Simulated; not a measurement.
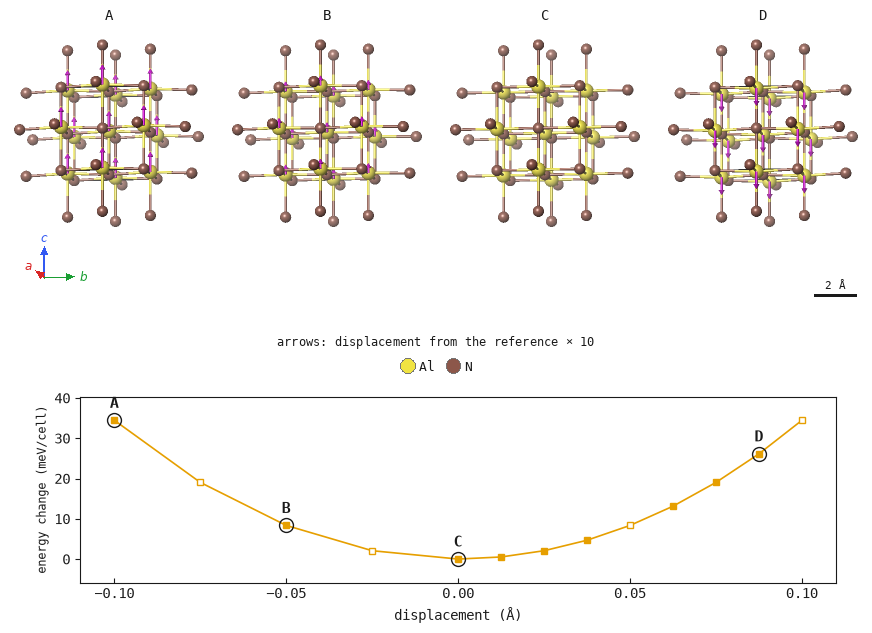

A scan of a crystal of AlN (Fm-3m): the whole Al sublattice is shifted rigidly, towards the nearest copy of atom 2 (N) at 2.035 Å, all else fixed. The lettered frames are marked on the plot. Hollow markers are points alike by symmetry, not computed again. The picture is a ball-and-stick view of the conventional cell (4 times the calculation's cell), seen along the a axis, with a slight tilt. Purple arrows: displacements from the reference. Lengths and directions refer to the drawn axes.

Theory: DFT PBEsol, scalar-relativistic, plane waves, PAW. (plane-wave cutoff 420 eV; k-point mesh 10 × 10 × 10; occupations gaussian; smearing width 0.05 eV; no spin polarisation). Energies (free energies at the smearing named) are counted from the cell as listed in its source, which wasn't relaxed.

> What does the scan show?

The lowest computed point lies at the displacement 0.00 Å (0.0 meV/cell). The end points stand at 34.5 meV/cell (−0.10 Å) and 34.5 meV/cell (0.10 Å). A fit over the points gives a curvature at zero of about 6.6 eV/Å² per cell. The well is symmetric. At the highest point the shortest interatomic distance is 1.94 Å, against 2.04 Å in the reference. The distortion takes the space group from Fm-3m to I4mm.

The computed points:

| displacement (Å) | energy change (meV/cell) |
| --- | --- |
| −0.1000 | 34.5 |
| −0.0750 | 19.0 |
| −0.0500 | 8.3 |
| −0.0250 | 2.1 |
| 0.0000 | 0.0 |
| 0.0125 | 0.5 |
| 0.0250 | 2.1 |
| 0.0375 | 4.7 |
| 0.0500 | 8.3 |
| 0.0625 | 13.1 |
| 0.0750 | 19.0 |
| 0.0875 | 26.1 |
| 0.1000 | 34.5 |

Points that are alike by symmetry were computed once.

Timing: 9 of the runs behind this (PBEsol single point; inputs of 2 atoms) took 0.99 to 2.1 s of wall time each (median 1.6 s), on one thread of Intel Xeon Platinum 8259CL (Skylake/Cascade Lake). Launch command: `dft run input.yaml --threads 1 --pin off --max-ram 2560MiB --backend cpu --events-out ev --progress --plain --runs-dir out`. The hosts were shared with other jobs. The program was a development build.
